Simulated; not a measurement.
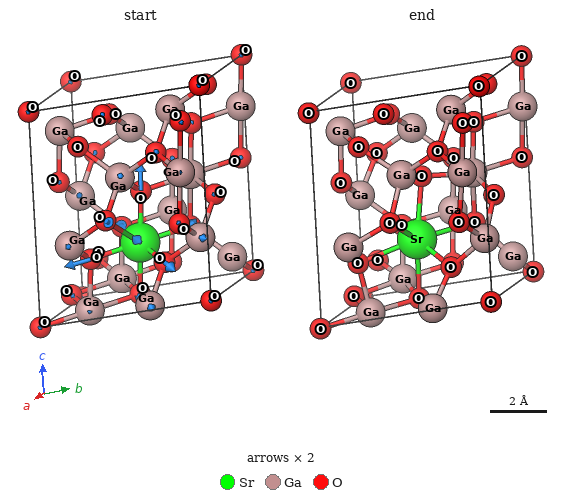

The structure of a defect cell of composition SrGa₁₅O₂₄ before (left) and after (right) a relaxation, at one scale. The blue arrows give the displacements, magnified 2 times.

A ball-and-stick model of the cell of the calculation (origin shifted), seen slightly off an axis.

The calculation used DFT PBEsol, scalar-relativistic, plane waves, PAW. Settings: plane-wave cutoff 420 eV; k-point mesh 2 × 2 × 2; occupations gaussian; smearing width 0.02 eV; mesh shifted by (0.5, 0.5, 0.5); collinear spin; atoms relaxed in a fixed cell; force threshold 0.03 eV/Å; at most 40 steps.

Question: Summarise the run.

Answer: Over 6 accepted moves (7 points after the start) the energy falls by 5.507 eV per cell of the calculation. Largest force component: 7.2 eV/Å at the start, 0.022 eV/Å at the end. The line search rejected the trial step at point 4 of the run, counted from 0. The atom that moves furthest is an O atom (0.53 Å along [−1 0 2]). Largest moves by element: O 0.53 Å, Sr 0.27 Å, Ga 0.18 Å. The lattice vectors keep their values. Near-neighbour distances that change, for instance: O–Sr 3.409 → 2.871 Å, O–Sr 2.017 → 2.398 Å, O–Sr 1.947 → 2.306 Å, O–Sr 2.076 → 2.429 Å. Bond angles that change, for instance: Sr–O–Ga 121.6° → 99.3°, Sr–O–Ga 121.6° → 99.7°, O–Sr–O 169.7° → 153.6°. The run took 5.6 min on 8 threads of Arm Neoverse V1, on a shared host, peak memory 3.5 GiB.

Limits of the set-up: the periodic images lie only 7.5 Å apart, so the values are limited by the cell's size.
